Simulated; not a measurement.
**Single-point calculation of SnS**

SnS (Cmcm, 4 atoms in the cell), computed with DFT, PBE, plane waves, PAW, no spin polarisation.

The structure derives from an entry of the Crystallography Open Database. The geometry comes from this level: r2scan-rvv10 (a point of a series of strains). Figures and captions count atoms from 1; the log counts them from 0 in places.

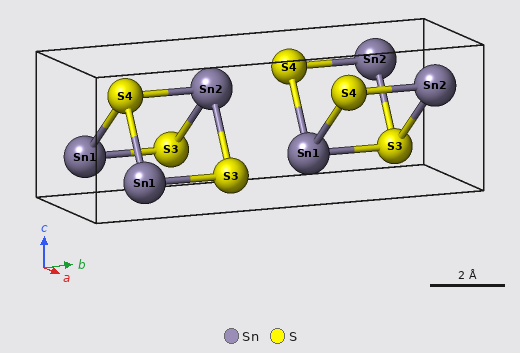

Fig. 1: The input geometry (ball-and-stick view of the cell 2 times as large as that of the calculation, set on its symmetry axes, seen slightly off an axis; atoms are numbered from 1 in the order of the input).

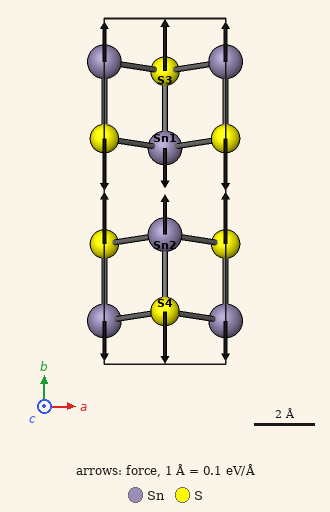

Fig. 2: Forces on the atoms as black arrows (ball-and-stick view of the cell 2 times as large as that of the calculation, set on its symmetry axes, along the c axis; atoms are numbered from 1 in the order of the input). The largest act on S3, S4 (0.18 eV/Å); Sn1, Sn2 (0.14 eV/Å). The geometry is not a stationary point of this energy.

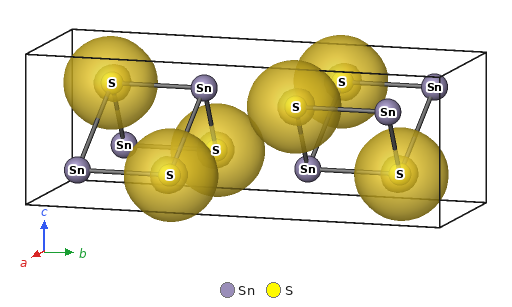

Fig. 3: Isosurface of the ELF at 0.65 (yellow), seen at an oblique angle. Core shells and regions of very low density are left out. Sticks mark near contacts. The outline is the cell set on symmetry axes. Along the contacts the grid gives the following. Sn–S (2.57 Å): the ELF is about 0.50 at the midpoint. Sn–S (2.89 Å): the ELF peaks at about 0.85 in the valence shell of S, 0.8 Å from its nucleus, and drops to about 0.25 between the two atoms. In a PAW calculation such maps are meaningful between the atoms, not at the nuclei.

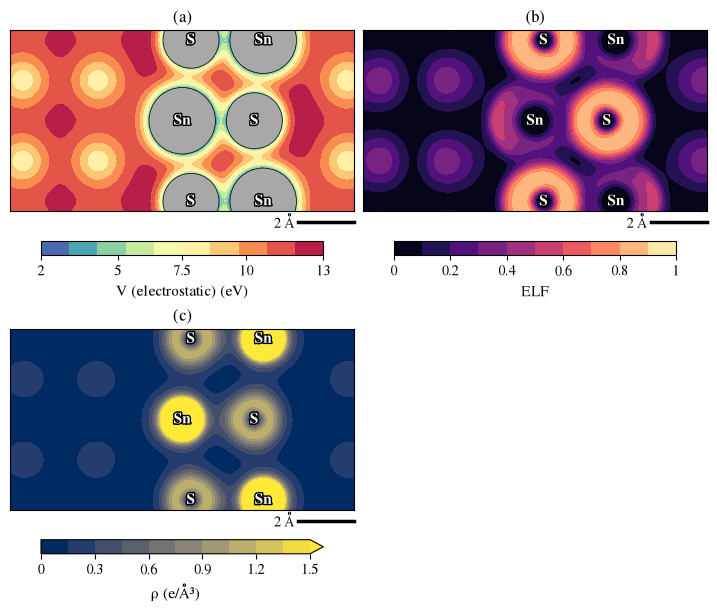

Fig. 4: (a) electrostatic potential (local pseudopotential plus Hartree) felt by an electron; (b) electron localisation function; (c) valence charge density (pseudo) on the (101) plane of the conventional cell. Grey discs, where drawn, cover atomic cores. Sn–S (2.57 Å): the density is about 0.43 e/Å³ at the midpoint; the ELF is about 0.50 at the midpoint. Sn–S (2.89 Å): ρ is about 0.24 e/Å³ halfway; the ELF peaks at about 0.85 in the valence shell of S, 0.8 Å from its nucleus, and drops to about 0.25 between the two atoms. Away from the nuclei the density in this plane falls to 0.03 e/Å³ at its lowest. Outside the cores the potential energy rises away from the atoms and is highest about 1.8 Å from the nearest atoms; outside the discs it spans about 10 eV, and its zero is arbitrary.

These pictures come from the run below.

## The input
```yaml
crystal:
  lattice:
    - [2.0303195385, -5.7895544647, 0.0]
    - [2.0303195385, 5.7895544647, 0.0]
    - [0.0, 0.0, 4.0647082277]
  atoms:
    - { symbol: Sn, position: [0.8747460233, 0.1252539767, 0.25] }
    - { symbol: Sn, position: [0.1252539767, 0.8747460233, 0.75] }
    - { symbol: S, position: [0.6524406364, 0.3475593636, 0.25] }
    - { symbol: S, position: [0.3475593636, 0.6524406364, 0.75] }
kpoints:
  mp_grid: { grid: [6, 6, 6] }
  band_path:
    path:
      - [0.0, 0.0, 0.0]
      - [-0.5, 0.5, 0.0]
      - [-0.280745284, 0.719254716, 0.0]
      - [0.280745284, 0.280745284, 0.0]
      - [0.0, 0.0, 0.5]
      - [0.280745284, 0.280745284, 0.5]
      - [-0.280745284, 0.719254716, 0.5]
      - [-0.5, 0.5, 0.5]
      - [0.0, 0.5, 0.0]
      - [-0.5, -0.5, 0.3333333333]
      - [0.291667, 0.292969, 0.0]
    npoints: 1
hamiltonian:
  xc: pbe
scf:
  occupations: { method: fermi_dirac, width: 0.02 }
  n_extra_bands: 5
output:
  forces: true
  stress: true
  eigenvalues: true
  write_density: true
  write_potential: true
  elf: true
  volumetric_format: npy
```

Launched with:
```bash
dft run input.yaml --threads 4 --pin off --max-ram 4608MiB --backend cpu --events-out ev --progress --plain --runs-dir out
```

## The program's output
```
scf.n_extra_bands = 5 over 20 filled bands (N_el = 40.0): the run solves 25 bands
Engine: dft, x86_64-unknown-linux-gnu
Pseudopotentials: kind: paw
Pseudopotential: Sn, paw, valence charge 14, recommended cutoff 420 eV (normal), Sn.paw
Pseudopotential: S, paw, valence charge 6, recommended cutoff 420 eV (normal), S.paw
Functional definition: PBE
  parameter kappa = 0.804
  parameter beta = 0.06672455060314922
  exchange = pbe_x(kappa = kappa, mu = beta*pi^2/3)
  correlation = pbe_c(beta = beta)
Crystal: 4 atoms, lattice volume = 95.558 Å³
Basis set: ecut = 420 eV, 1889 PW (Γ), exchange–correlation on 90×90×60 points (8 copies of the dense FFT grid, shifted against one another)
Bands: 25, of which v1, the nominal top of the filled ones, is band 20 counted from 1 (19 counted from 0)
Symmetry: 8 space group operations
Space group: Cmcm (ITA 63), of the structure as read, at distance tolerance 4.6e-5 Å
k-points: 52 of 216
Non-local potential: Sn, projectors of the file, l = 0: 2, l = 1: 2, l = 2: 2, l = 3: 2
Non-local potential: S, projectors of the file, l = 0: 2, l = 1: 2, l = 2: 2
PAW form: soft (Blöchl's): semilocal exchange-correlation on the pseudo side does not see the compensation charge
PAW one-centre angular grid: Sn, 590 points (default); XC on 64 Gauss nodes
PAW one-centre angular grid: S, 110 points (default); XC on 64 Gauss nodes
Initial density: superposition of atomic densities (neutral atoms: chi_scale 0, normalization atom), corrected by the library's trained network
Initial wavefunctions: pseudopotential atomic-orbital guess
Functional: x = pbe(κ = 0.804, μ = 0.2195149727645171), c = pbe(β = 0.06672455060314922)
SCF iter   1: F=—  HF=-13854.278927 eV  |F-HF|=—  |Δ(HF+E_count)|=         —  Δρ=1.48e-3  dr2=1.87e-3  ethr=1.77e-3  ⟨swp⟩=7.3  Hψ=6610  notcnv=0
preconditioner: auto → Resta (q_TF=auto, 2.360 Å⁻¹)  ε∞=3.1  [insulator: Δε(μ)=0.333 eV  Ē_g=16.619 eV  σ=0.020 eV  W_gap=1.00  n_scr=26 (ndim 8)  ℏωp=24.0 eV  f_vac=0.000  D(μ)=0.00/eV (n_scr^D=0)  ε∞_Penn≈3.1]
SCF iter   2: F=—  HF=-13854.277758 eV  |F-HF|=—  |Δ(HF+E_count)|=   1.17e-3  Δρ=7.84e-4  dr2=3.88e-4  ethr=4.68e-6  ⟨swp⟩=2.1  Hψ=2884  notcnv=0  defer=28
SCF iter   3: F=—  HF=-13854.277974 eV  |F-HF|=—  |Δ(HF+E_count)|=   2.16e-4  Δρ=3.22e-4  dr2=6.75e-5  ethr=9.71e-7  ⟨swp⟩=2.1  Hψ=2277  notcnv=0  defer=28
SCF iter   4: F=—  HF=-13854.277974 eV  |F-HF|=—  |Δ(HF+E_count)|=   4.49e-7  Δρ=7.24e-5  dr2=5.32e-6  ethr=1.69e-7  ⟨swp⟩=2.0  Hψ=1673  notcnv=0  defer=28
SCF iter   5: F=—  HF=-13854.277975 eV  |F-HF|=—  |Δ(HF+E_count)|=   1.78e-6  Δρ=1.47e-5  dr2=2.59e-7  ethr=1.33e-8  ⟨swp⟩=3.0  Hψ=2237  notcnv=0  defer=28
SCF iter   6: F=-13854.277975 eV  HF=-13854.277975 eV  |F-HF|=2.31e-9  |Δ(HF+E_count)|=   7.98e-8  Δρ=3.96e-6  dr2=1.53e-8  ethr=2.50e-10  ⟨swp⟩=12.9  Hψ=9781  notcnv=0
SCF 1 converged in 6 iterations: F = -13854.277975 eV  dr2 = 1.53e-8
  greatest PAW one-centre occupation: 0.992 electrons in one spin orbital (limit 2), on the Sn atom at site 1 (counted from 0), in its partial waves of l = 2
NSCF: frozen V_eff on 11 k-points
SCF converged after 6 iterations
Free energy (F): -13854.277975 eV
Harris-Foulkes:  -13854.277975 eV  (|F-HF|=2.31e-9)
Internal energy: -13854.277974 eV  (E = F + TS)
E sigma→0 (E₀):  -13854.277975 eV
Entropy (-TS):   -0.000001 eV (-0.000 meV/atom)
Fermi energy:    8.717751 eV
--- Per-component energies (eV) ---
  E_band       = -195.836074
  E_kinetic    = 584.422271
  E_local      = -2132.152140  (includes V_loc(G=0)·N_el)
  E_nonlocal   = -8.260212
  E_hartree    = 1219.778597
  E_xc         = -960.978954
  E_vxc        = -368.375230  (∫ρ·V_xc dr)
  E_paw        = -9467.529705  (= ΣΔE_a)
  E_vpaw       = -711.027808  (= ΣTr[D̂ρ^β])
  E_aug_tail   = 0.000002  (compensation charges beyond the density's cutoff)
  E_ewald      = -3089.557833
  E_smearing   = -0.000001  (= −TS)
  E_closure    = -0.000000  (closes the sum)
  Σ components = -13854.277975   (vs F -13854.277975, Δ=0.00e0)
--- Forces (eV/Å), atoms counted from 1 ---
  atom   1  Sn     0.00000000    -0.13562895     0.00000000
  atom   2  Sn     0.00000000     0.13562895     0.00000000
  atom   3  S      0.00000000     0.17526247     0.00000000
  atom   4  S      0.00000000    -0.17526247     0.00000000
  max |Σ_I F_I| component: 0.00e0 eV/Å
--- Stress (GPa, compression-positive) ---
        2.015132       0.000000       0.000000
        0.000000       2.489961       0.000000
        0.000000       0.000000       2.052285
  P = ⅓ Tr σ = 2.1858 GPa (21.858 kbar)
--- Band table (eV; the first three rows and the last of 52) ---
  k-point 0: bands = ["-12.8710", "-12.8672", "-12.8439", "-12.8438", "-12.8352", "-12.8291", "-12.8051", "-12.7927", "-12.7916", "-12.7577", "-5.4436", "-3.5931", "2.4195", "2.9396", "3.8793", "4.7254", "5.0239", "6.0443", "6.4611", "7.9510", "12.0708", "12.6501", "12.7347", "13.4030", "13.7799"]
  k-point 1: bands = ["-12.8648", "-12.8642", "-12.8478", "-12.8475", "-12.8371", "-12.8212", "-12.8046", "-12.7913", "-12.7905", "-12.7632", "-5.2798", "-3.6081", "1.8341", "2.8997", "3.5013", "5.1947", "5.2312", "6.2053", "6.9208", "7.7607", "11.7848", "11.8270", "12.2843", "13.1249", "13.1555"]
  k-point 2: bands = ["-12.8586", "-12.8570", "-12.8550", "-12.8547", "-12.8291", "-12.8076", "-12.8060", "-12.7891", "-12.7888", "-12.7764", "-4.8274", "-3.7703", "1.1615", "2.0010", "3.9172", "5.4692", "5.7891", "6.5180", "7.6041", "7.7348", "10.4999", "10.5832", "10.6419", "11.6211", "13.5726"]
  k-point 51: bands = ["-12.8554", "-12.8554", "-12.8551", "-12.8551", "-12.8281", "-12.8281", "-12.7912", "-12.7912", "-12.7775", "-12.7775", "-4.1790", "-4.1790", "0.6669", "0.6669", "6.3118", "6.3118", "6.4132", "6.4132", "7.4534", "7.4534", "10.5083", "10.5083", "10.9608", "10.9608", "11.4682"]
```

## File bands.tsv
```
# k_distance	band_0	band_1	band_2	band_3	band_4	band_5	band_6	band_7	band_8	band_9	band_10	band_11	band_12	band_13	band_14	band_15	band_16	band_17	band_18	band_19	band_20	band_21	band_22	band_23	band_24
# fermi_ev = 8.717751
# lock_threshold_ev = 1e-6
# [0, 0, 0] at k_distance = 0.000000
# [-0.5, 0.5, 0] at k_distance = 0.542631
# [-0.280745284, 0.719254716, 0] at k_distance = 1.221154
# [0.280745284, 0.280745284, 0] at k_distance = 1.796185
# [0, 0, 0.5] at k_distance = 2.959029
# [0.280745284, 0.280745284, 0.5] at k_distance = 3.827846
# [-0.280745284, 0.719254716, 0.5] at k_distance = 4.402876
# [-0.5, 0.5, 0.5] at k_distance = 5.081399
# [0, 0.5, 0] at k_distance = 6.208139
# [-0.5, -0.5, 0.3333333333] at k_distance = 8.601085
# [0.291667, 0.292969, 0] at k_distance = 11.106609
# levels_relative_to = fermi_ev
# free_energy_ev = -13854.277975
# largest_residual_norms_ev = 7.795e-4 8.091e-4 7.915e-4 7.706e-4 8.941e-4 9.473e-4 7.645e-4 8.357e-4 7.515e-4 8.415e-4 8.910e-4 1.151e-3 2.155e-3 1.517e-3 2.328e-3 2.301e-3 2.082e-3 1.792e-3 2.281e-3 7.331e-4 1.597e-3 1.629e-3 1.485e-3 1.676e-3 1.679e-3
0.000000	-21.588776	-21.584943	-21.561659	-21.561577	-21.552948	-21.546818	-21.522896	-21.510446	-21.509317	-21.475491	-14.161401	-12.310843	-6.298273	-5.778167	-4.838457	-3.992392	-3.693840	-2.673472	-2.256692	-0.766722	3.353065	3.932332	4.016907	4.685273	5.062108
0.542631	-21.592716	-21.581099	-21.568425	-21.554792	-21.552131	-21.529795	-21.526334	-21.520795	-21.493033	-21.492963	-13.941069	-12.680680	-7.443927	-4.841226	-3.989388	-3.696590	-2.668942	-2.557145	-2.268808	-0.844444	0.159907	3.458301	3.523415	4.387477	4.778965
1.221154	-21.578232	-21.574235	-21.570256	-21.568842	-21.537719	-21.534479	-21.522871	-21.519945	-21.502553	-21.484506	-13.028084	-12.821045	-8.483445	-7.056883	-3.604508	-2.475900	-2.383275	-2.253435	-1.586711	-0.072254	1.024084	1.215447	1.875919	2.067432	2.834287
1.796185	-21.578232	-21.574235	-21.570256	-21.568842	-21.537719	-21.534479	-21.522871	-21.519945	-21.502553	-21.484506	-13.028084	-12.821045	-8.483445	-7.056883	-3.604508	-2.475900	-2.383275	-2.253435	-1.586711	-0.072254	1.024084	1.215447	1.875919	2.067432	2.834287
2.959029	-21.576077	-21.576077	-21.573476	-21.573476	-21.532380	-21.532380	-21.509583	-21.509583	-21.505820	-21.505820	-12.949850	-12.949850	-7.486642	-7.486642	-3.944456	-3.944456	-2.305097	-2.305097	-0.594187	-0.594187	0.959479	0.959479	1.766664	1.766664	4.967957
3.827846	-21.600023	-21.600023	-21.552606	-21.552606	-21.538100	-21.538100	-21.516560	-21.516560	-21.491707	-21.491707	-12.519440	-12.519440	-6.639814	-6.639814	-5.693056	-5.693056	-3.738324	-3.738324	-2.223601	-2.223601	2.353602	2.353602	4.439220	4.439220	5.723865
4.402876	-21.600023	-21.600023	-21.552606	-21.552606	-21.538100	-21.538100	-21.516560	-21.516560	-21.491707	-21.491707	-12.519440	-12.519440	-6.639814	-6.639814	-5.693056	-5.693056	-3.738324	-3.738324	-2.223601	-2.223601	2.353602	2.353602	4.439220	4.439220	5.723865
5.081399	-21.573169	-21.573169	-21.572890	-21.572890	-21.545818	-21.545818	-21.508952	-21.508952	-21.495266	-21.495266	-12.896785	-12.896785	-8.050892	-8.050892	-2.405937	-2.405937	-2.304567	-2.304567	-1.264317	-1.264317	1.790580	1.790580	2.243054	2.243054	2.750483
6.208139	-21.577299	-21.574944	-21.570972	-21.568883	-21.535612	-21.532766	-21.530093	-21.513489	-21.506159	-21.482891	-12.986556	-12.837149	-8.268405	-7.391281	-3.201108	-3.193742	-2.413315	-2.259497	-1.110318	-0.266699	1.260581	1.302746	1.392517	2.471793	3.164021
8.601085	-21.581046	-21.573452	-21.569785	-21.566716	-21.547117	-21.545440	-21.517438	-21.500980	-21.500820	-21.494390	-13.384187	-12.623447	-8.218878	-7.104586	-3.164172	-2.876944	-2.610737	-2.028331	-1.245256	-0.173993	0.522866	1.349477	2.318102	3.308304	3.431558
11.106609	-21.578026	-21.574146	-21.571070	-21.568251	-21.538739	-21.533973	-21.523558	-21.519200	-21.502064	-21.485147	-13.104009	-12.769154	-8.510043	-6.950892	-3.503265	-2.572382	-2.430667	-2.216169	-1.682208	-0.037358	1.009663	1.218577	1.848838	2.115581	2.984799
```

## File rho_z.tsv
```
# z_ang	rho[e/angstrom^3]
# format = dft-planar-average/11
# lattice	2.030319539	-5.789554465	0.000000000
# lattice	2.030319539	5.789554465	0.000000000
# lattice	0.000000000	0.000000000	4.064708228
# sites	4
# site	50	2.030319539	-4.339225025	1.016177057
# site	50	2.030319539	4.339225025	3.048531171
# site	16	2.030319539	-1.765126734	1.016177057
# site	16	2.030319539	1.765126734	3.048531171
0.000000	1.928108e-1
0.135490	2.050997e-1
0.270981	2.434401e-1
0.406471	3.109052e-1
0.541961	4.080341e-1
0.677451	5.258223e-1
0.812942	6.391440e-1
0.948432	7.105904e-1
1.083922	7.105904e-1
1.219412	6.391440e-1
1.354903	5.258223e-1
1.490393	4.080341e-1
1.625883	3.109052e-1
1.761374	2.434401e-1
1.896864	2.050997e-1
2.032354	1.928108e-1
2.167844	2.050997e-1
2.303335	2.434401e-1
2.438825	3.109052e-1
2.574315	4.080341e-1
2.709805	5.258223e-1
2.845296	6.391440e-1
2.980786	7.105904e-1
3.116276	7.105904e-1
3.251767	6.391440e-1
3.387257	5.258223e-1
3.522747	4.080341e-1
3.658237	3.109052e-1
3.793728	2.434401e-1
3.929218	2.050997e-1
```

## File v_z.tsv
```
# z_ang	v_es[eV]	v_tot[eV]
# format = dft-planar-average/11
# xc	pbe
# density_cutoff_ev	1680
# datasets	Sn=:simpson_from_first_knot:soft	S=:simpson_from_first_knot:soft
# lattice	2.030319539	-5.789554465	0.000000000
# lattice	2.030319539	5.789554465	0.000000000
# lattice	0.000000000	0.000000000	4.064708228
# sites	4
# site	50	2.030319539	-4.339225025	1.016177057
# site	50	2.030319539	4.339225025	3.048531171
# site	16	2.030319539	-1.765126734	1.016177057
# site	16	2.030319539	1.765126734	3.048531171
0.000000	8.174002e0	-7.415824e-1
0.135490	7.847398e0	-1.147023e0
0.270981	7.030482e0	-2.209045e0
0.406471	6.100391e0	-3.521605e0
0.541961	5.433383e0	-4.662698e0
0.677451	5.210484e0	-5.410921e0
0.812942	5.307562e0	-5.782571e0
0.948432	5.450921e0	-5.916554e0
1.083922	5.450921e0	-5.916554e0
1.219412	5.307562e0	-5.782571e0
1.354903	5.210484e0	-5.410921e0
1.490393	5.433383e0	-4.662698e0
1.625883	6.100391e0	-3.521605e0
1.761374	7.030482e0	-2.209045e0
1.896864	7.847398e0	-1.147023e0
2.032354	8.174002e0	-7.415824e-1
2.167844	7.847398e0	-1.147023e0
2.303335	7.030482e0	-2.209045e0
2.438825	6.100391e0	-3.521605e0
2.574315	5.433383e0	-4.662698e0
2.709805	5.210484e0	-5.410921e0
2.845296	5.307562e0	-5.782571e0
2.980786	5.450921e0	-5.916554e0
3.116276	5.450921e0	-5.916554e0
3.251767	5.307562e0	-5.782571e0
3.387257	5.210484e0	-5.410921e0
3.522747	5.433383e0	-4.662698e0
3.658237	6.100391e0	-3.521605e0
3.793728	7.030482e0	-2.209045e0
3.929218	7.847398e0	-1.147023e0
```

## Key numbers

- outcome: converged
- space group (tolerance 0.01 Å): Cmcm (63)
- electrons treated: 40
- free energy: −13854.2780 eV
- Fermi energy: 8.718 eV
- band gap: 0.20 eV
- pressure: 2.19 GPa
- largest force (length of the vector): 0.175 eV/Å
- hardware: 4 threads of Intel Xeon (Granite Rapids), 32 GiB of memory available, shared host
- wall time: 1.9 s (CPU time 6.5 s)
- peak memory: 0.49 GiB
